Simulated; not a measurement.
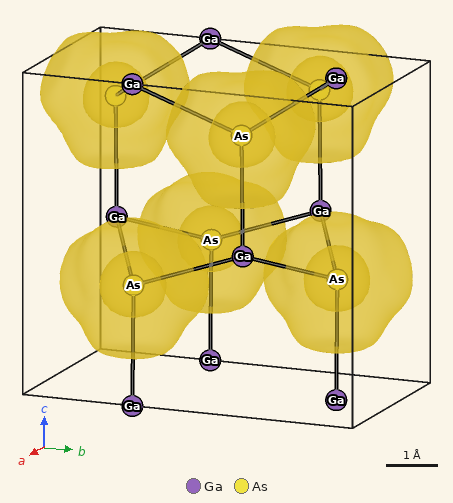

The picture shows: GaAs. Isosurface of the electron localisation function at 0.55 (yellow), seen slightly off an axis. Only the valence region is drawn (cores and ρ < 0.01 e/Å³ removed). Sticks mark near contacts.

Space group Cmc2₁; a structure from a database of computed crystals, not necessarily the ambient phase; started from the database structure prototype, which need not be the ambient phase; changed on purpose from its base cell (uniaxial y strain +2.5%).

Method: DFT, PBE, plane waves, PAW.

**Identify the bonds, lone pairs and shells in this picture.**

At this value the surface marks out four regions on As in which the atom's valence shell and bonds are merged, counted in one cell of 8 atoms. Any copies at cell faces, edges or corners count once. Along the contacts the grid gives the following. Ga–As (2.47 Å): the ELF peaks at about 0.80 between the atoms (a covalent bond).

Cost: the PBE single point behind this (4 atoms in its input) took 25 s of wall time on 4 threads of Intel Xeon at 2.5 GHz (Skylake/Cascade Lake), with a peak memory of 0.61 GiB. The host was shared with other jobs. The program was a development build.
